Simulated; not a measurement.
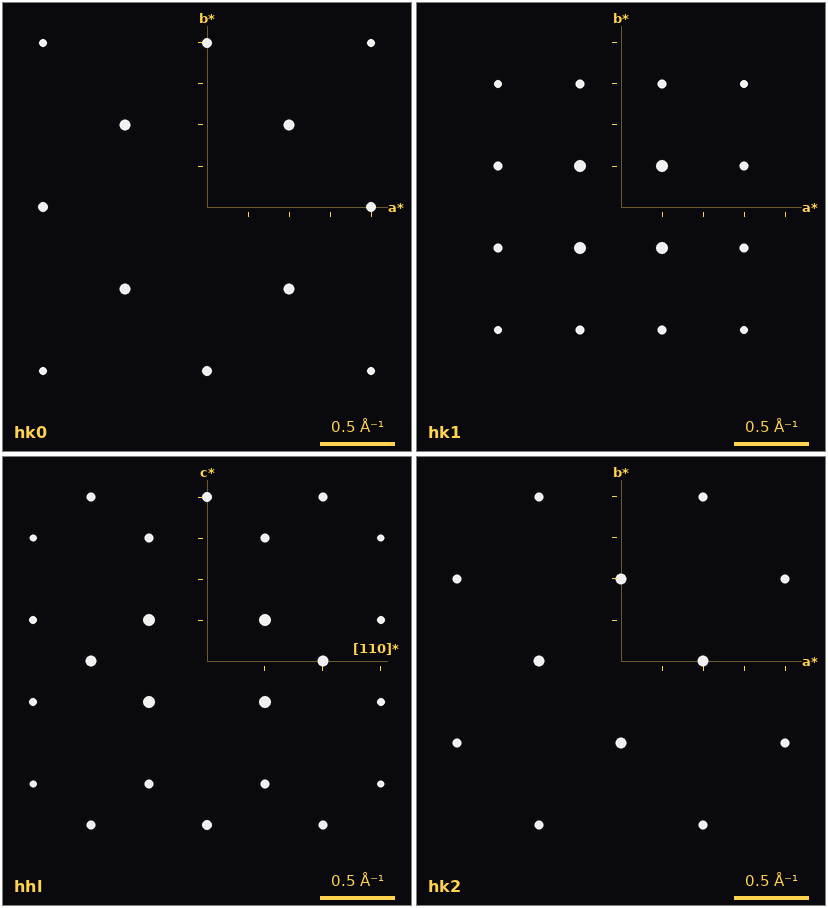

Four undistorted layers of reciprocal space, calculated for a single crystal (X-rays, kinematic |F|², B = 0.5 Å²). Tick marks count the reciprocal lattice steps of the conventional cell along each axis.

Read the reciprocal cell and give the direct cell.

Answer. a* = 0.280, b* = 0.280, c* = 0.280 Å⁻¹; the cell is cubic with a = 3.57 Å.

Which reflection conditions do the layers show?

Answer. Reflections are present only under these conditions. hkl: h + k = 2n, h + l = 2n; hk0: h = 2n, h + k = 4n; hhl: h + l = 2n; h00: h = 4n. The lattice is face-centred (F). Further gaps, such as 2 2 2, 4 4 2, come from atoms on special positions, not from the group's general conditions.

Which space groups fit?

Answer. The intensities have Laue symmetry m-3m (the hk0 layer shows 4mm, hk1 shows 4mm). With these conditions only Fd-3m (No. 227) fits. The compound is C. Structure: the input geometry of an electronic-structure calculation (not necessarily at equilibrium).

Run time: the run behind this (2 atoms in its input) took 1.3 s of wall time on 2 threads of Arm Neoverse V2, with a peak memory of 0.28 GiB. The host was shared, so the time is rough. The program was a development build.
